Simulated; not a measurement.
System: Ti (space group P6/mmm).

How it was computed, with an electronic-structure code: all-electron LAPW DFT, no spin polarisation; energies at scaled volumes of the given cell, shape and fractions fixed, counted from the fit's minimum, third-order Birch-Murnaghan fit. All runs: no spin polarisation.

k mesh 7×7×9; occupations Fermi–Dirac; smearing width 0.05 eV; potentials all electron LAPW, scalar relativistic.

Describe the result: the pressure against volume, with one curve for each functional. The cases: r2SCAN; PBEsol.

The fitted equilibrium volumes, smallest first, are PBEsol 16.467, r2SCAN 17.009 Å³/atom. The fitted bulk moduli, smallest first, are r2SCAN 118.3, PBEsol 120.4 GPa. For r2SCAN, the pressure falls from 8.08 GPa at volume 16.00 Å³/atom to −6.27 GPa at 18.04 Å³/atom, and changes sign near 17.01 Å³/atom. For PBEsol, the pressure falls from 3.65 GPa at volume 16.00 Å³/atom to −9.31 GPa at 18.04 Å³/atom, and changes sign near 16.47 Å³/atom.

r2SCAN:
```
volume (Å³/atom)  pressure (GPa)
           16.00            8.08
           16.34            5.11
           16.68            2.40
           17.02           -0.07
           17.36           -2.33
           17.70           -4.39
           18.04           -6.27
```

PBEsol:
```
volume (Å³/atom)  pressure (GPa)
           16.00            3.65
           16.34            0.95
           16.68           -1.51
           17.02           -3.74
           17.36           -5.78
           17.70           -7.63
           18.04           -9.31
```

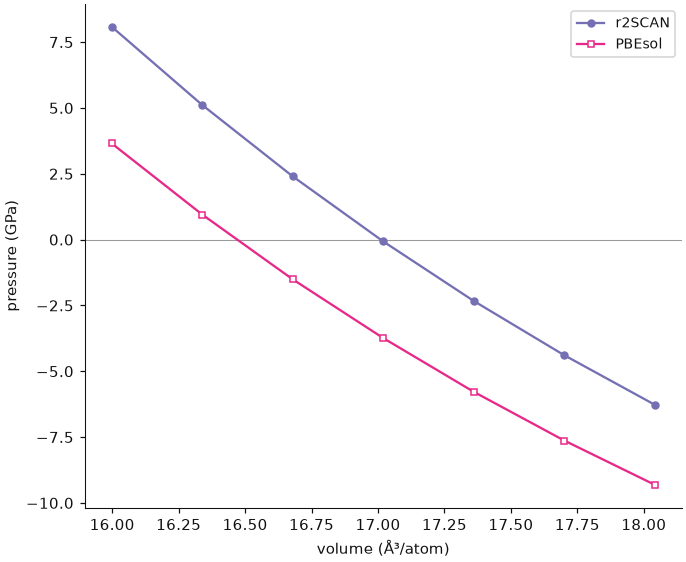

Keep in mind: the atomic fractions, and in a volume scan the shape, are frozen while scaling, which makes layered, chain and framework solids too stiff.

Wall-clock times with 3 atoms in the input: PBEsol equation of state, 67 s; r2SCAN equation of state, 78 s. They ran on 2 threads of AMD EPYC 7R43 (Zen 3). The times give a sense of scale, and aren't a controlled comparison. The hosts were shared with other jobs. The program was a development build.
